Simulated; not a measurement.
System: Si2W.

Input

```
crystal:
  lattice:
    - [4.690712729, 0.0, 0.0]
    - [-2.3453563645, 4.0622763851, 0.0]
    - [0.0, 0.0, 6.4323743652]
  atoms:
    - { symbol: Si, position: [0.8363432358, 0.6726864716, 0.5] }
    - { symbol: Si, position: [0.1636567642, 0.8363432358, 0.8333333333] }
    - { symbol: Si, position: [0.6726864716, 0.8363432358, 0.1666666667] }
    - { symbol: Si, position: [0.1636567642, 0.3273135284, 0.5] }
    - { symbol: Si, position: [0.8363432358, 0.1636567642, 0.8333333333] }
    - { symbol: Si, position: [0.3273135284, 0.1636567642, 0.1666666667] }
    - { symbol: W, position: [0.0, 0.5, 0.1666666667] }
    - { symbol: W, position: [0.5, 0.5, 0.8333333333] }
    - { symbol: W, position: [0.5, 0.0, 0.5] }
basis:
  ecutwfc: 420
kpoints:
  mp_grid: { grid: [9, 9, 6] }
hamiltonian:
  xc: pbe
  pseudopotentials: { kind: paw, paw: { folder: soft_1 } }
scf:
  occupations: { method: gaussian, width: 0.03 }
output:
  forces: true
  stress: true
  eigenvalues: true
  write_density: true
  write_potential: true
  elf: true
  volumetric_format: npy
```

Launched as:

```sh
dft run input.yaml --threads 4 --pin off --max-ram 8192MiB --backend cpu --events-out ev --progress --plain --runs-dir out
```

Below, planes, directions and counts refer to the conventional cell (a = 4.69 Å, b = 4.69 Å, c = 6.43 Å, α = 90.00°, β = 90.00°, γ = 120.00°).

Space group P6₂22; a structure from a database of computed crystals, not necessarily the ambient phase; changed on purpose from its base cell (shift of Si1 along [1 2 0], its symmetry partners moved alike: +0.000 A in the relaxed cell; c/a of the conventional cell at fixed volume 1.3713); PAW files of the earlier set (soft_1).

These are results of DFT PBE, scalar-relativistic, plane waves, PAW, not measurements.

**What will maps of the valence pseudo-density and electron localisation function show?**

Si–W (2.70 Å): ρ is about 0.38 e/Å³ halfway; the ELF peaks at about 0.75 in the valence shell of Si, 0.9 Å from its nucleus, and is about 0.45 at the midpoint.

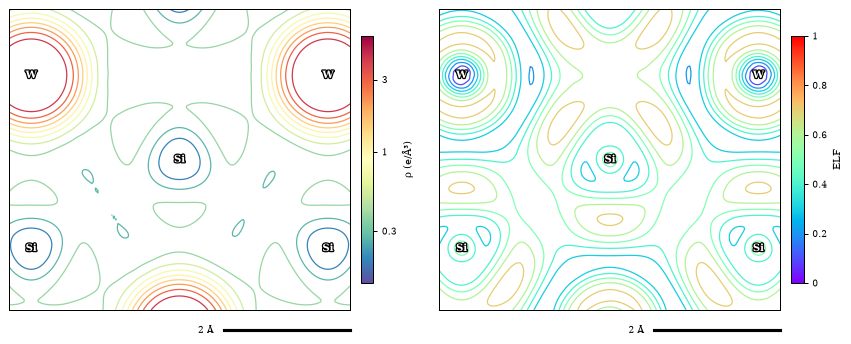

Computed valence pseudo-density and electron localisation function on the (001) plane of the conventional cell, in this order. 

The density is the valence pseudo-density of a PAW calculation; it isn't the true density close to the nuclei.

The PBE single point behind this (9 atoms in its input) took 2.4 s of wall time on 4 threads of AMD EPYC 9R45 (Zen 5), with a peak memory of 0.58 GiB. The host was shared with other jobs. The program was a development build.
